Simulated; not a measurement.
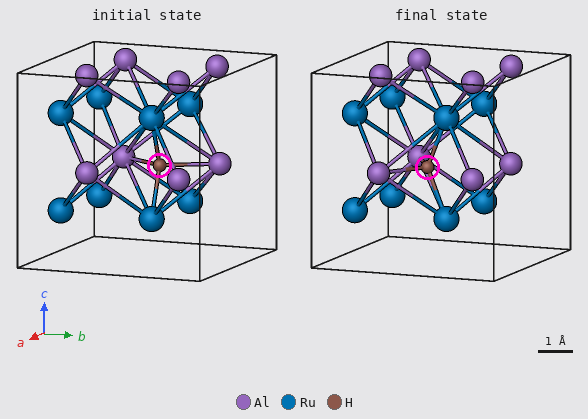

The two relaxed end points of a path for a defect cell of composition Al8HRu8 (17 atoms in the cell). Style: ball-and-stick. Shown: the simulation cell (origin moved), slightly off an axis. The moving atom is ringed, with any periodic copies. Bonds to atoms that aren't drawn are left out.

The calculation used DFT PBEsol, scalar-relativistic, plane waves, PAW.

Input
```yaml
crystal:
  lattice:
    - [0.0, 5.9526289091, 0.0]
    - [0.0, 0.0, 5.9526289091]
    - [5.9526289091, 0.0, 0.0]
  atoms:
    - { symbol: Al, position: [0.5024178673, -0.0017366457, 0.500001677] }
    - { symbol: Al, position: [0.5024179567, 0.5017361195, 0.5000021459] }
    - { symbol: Al, position: [-0.0022950479, -0.0014704684, 0.4999977074] }
    - { symbol: Al, position: [-0.0022959725, 0.5014709495, 0.4999982232] }
    - { symbol: Al, position: [0.5003243454, -0.0012333918, -6.564e-07] }
    - { symbol: Al, position: [0.5003250724, 0.5012336715, -1.1267e-06] }
    - { symbol: Al, position: [-0.0084139207, -0.0138231134, 1.1134e-06] }
    - { symbol: Al, position: [-0.0084135557, 0.5138222859, 6.564e-07] }
    - { symbol: Ru, position: [0.2528577617, 0.2500004409, 0.2593721352] }
    - { symbol: Ru, position: [0.2496756546, 0.749999587, 0.2501199341] }
    - { symbol: Ru, position: [0.7508738683, 0.2500000172, 0.2486365737] }
    - { symbol: Ru, position: [0.7467426065, 0.7499999873, 0.2525332305] }
    - { symbol: Ru, position: [0.2528559679, 0.2499998872, 0.7406277775] }
    - { symbol: Ru, position: [0.2496719558, 0.7500000127, 0.7498812556] }
    - { symbol: Ru, position: [0.7508750424, 0.2499996822, 0.7513653812] }
    - { symbol: Ru, position: [0.7467423879, 0.7500003017, 0.7474665579] }
    - { symbol: H, position: [0.1490721523, 0.2499991692, 4.878e-07] }
basis:
  ecutwfc: 420
  xc_grid: 2
kpoints:
  mp_grid: { grid: [4, 4, 4], shift: [0.5, 0.5, 0.5] }
hamiltonian:
  xc: pbesol
scf:
  occupations: { method: gaussian, width: 0.1 }
output:
  forces: true
neb:
  images: 5
  f_tol: 0.05
  max_iterations: 70
  order_check: false
  final_atoms:
    - { symbol: Al, position: [0.5014709495, -0.0022959725, 0.5000017768] }
    - { symbol: Al, position: [0.5017361195, 0.5024179567, 0.4999978541] }
    - { symbol: Al, position: [-0.0014704684, -0.0022950479, 0.5000022926] }
    - { symbol: Al, position: [-0.0017366457, 0.5024178673, 0.499998323] }
    - { symbol: Al, position: [0.5138222859, -0.0084135557, -6.564e-07] }
    - { symbol: Al, position: [0.5012336715, 0.5003250724, 1.1267e-06] }
    - { symbol: Al, position: [-0.0138231134, -0.0084139207, -1.1134e-06] }
    - { symbol: Al, position: [-0.0012333918, 0.5003243454, 6.564e-07] }
    - { symbol: Ru, position: [0.2499998872, 0.2528559679, 0.2593722225] }
    - { symbol: Ru, position: [0.2499996822, 0.7508750424, 0.2486346188] }
    - { symbol: Ru, position: [0.7500000127, 0.2496719558, 0.2501187444] }
    - { symbol: Ru, position: [0.7500003017, 0.7467423879, 0.2525334421] }
    - { symbol: Ru, position: [0.2500004409, 0.2528577617, 0.7406278648] }
    - { symbol: Ru, position: [0.2500000172, 0.7508738683, 0.7513634263] }
    - { symbol: Ru, position: [0.749999587, 0.2496756546, 0.7498800659] }
    - { symbol: Ru, position: [0.7499999873, 0.7467426065, 0.7474667695] }
    - { symbol: H, position: [0.2499991692, 0.1490721523, -4.878e-07] }
```

Command:
```bash
dft run input.yaml --threads 4 --pin off --max-ram 10240MiB --backend cpu --events-out ev --progress --plain --runs-dir out
```

What barrier does the band find between them, and by what path?

Answer. The barrier is about 0.055 eV in both directions, with image 3 at the top; the ends have the same energy. The H atom travels furthest, 0.85 Å from end to end, along [1 −1 0], on a straight line. At the highest image its nearest neighbour (Ru) is 1.64 Å away, against 1.66 Å at the start, and the surrounding atoms stand up to 0.04 Å off the mean of their end positions. The band converged in 3 iterations. The largest component of the band force went from 0.68 to 0.013 eV/Å. The climbing image converged on the top of the path. Its curvatures weren't checked.

Energies of the converged images:

```csv
image,path (Å),E (eV)
0,0.00,0.000
1,0.14,0.015
2,0.28,0.042
3,0.43,0.055
4,0.57,0.042
5,0.71,0.015
6,0.85,0.000
```

The geometry at the top of the path:

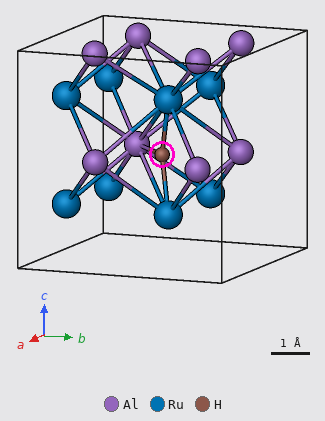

Limits of the set-up: the periodic images lie only 6.0 Å apart, so the values are limited by the cell's size.

The run took 3 min on 4 threads of Intel(R) Xeon(R) 6975P-C (Granite Rapids), with other jobs on the host, peak memory 2.7 GiB.
